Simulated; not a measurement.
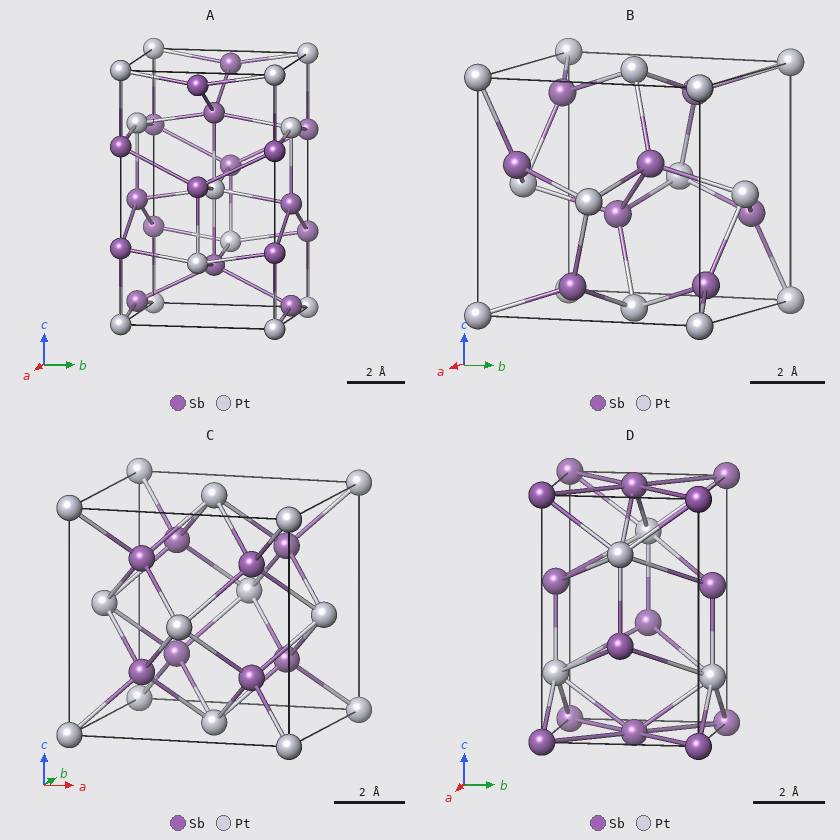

Four structures of Sb$_{2}$Pt, each relaxed to rest (conventional cells in solid outline, small ones repeated, each panel with its own scale). Method: DFT PBE, scalar-relativistic, plane waves, PAW, without spin polarisation.

> Give the type and space group of each panel.

A: 12 atoms a cell on a body-centred tetragonal lattice, I4_1/amd; B: pyrite, Pa-3; C: antifluorite, Fm-3m; D: 6 atoms a cell on a primitive tetragonal lattice, P4/nmm.

> Rank them by energy, lowest first.

B, then C (+192 meV/atom), A (+291 meV/atom) and D (+368 meV/atom), energies at zero smearing.

> Collect the results in a table.

| panel | structure | E − E(lowest) (meV/atom) | volume (Å³/atom) | gap (eV) |
| --- | --- | --- | --- | --- |
| B | Pa-3 | 0 | 23.5 | metal |
| C | Fm-3m | 192 | 24.4 | metal |
| A | I4_1/amd | 291 | 23.4 | metal |
| D | P4/nmm | 368 | 23.9 | metal |

Some of these may be structure types tried for this composition rather than known phases, and the most stable form need not be among them. Gaps are taken on the k-mesh, the band path or extra points of each run.

Timing: 4 timed runs behind this (PBE cell relaxation; inputs of 6 to 12 atoms) took 33 s to 5.8 min of wall time each, on one thread of Arm Neoverse V1 (where recorded). Some hosts were shared, so the times are rough. The program was a development build.
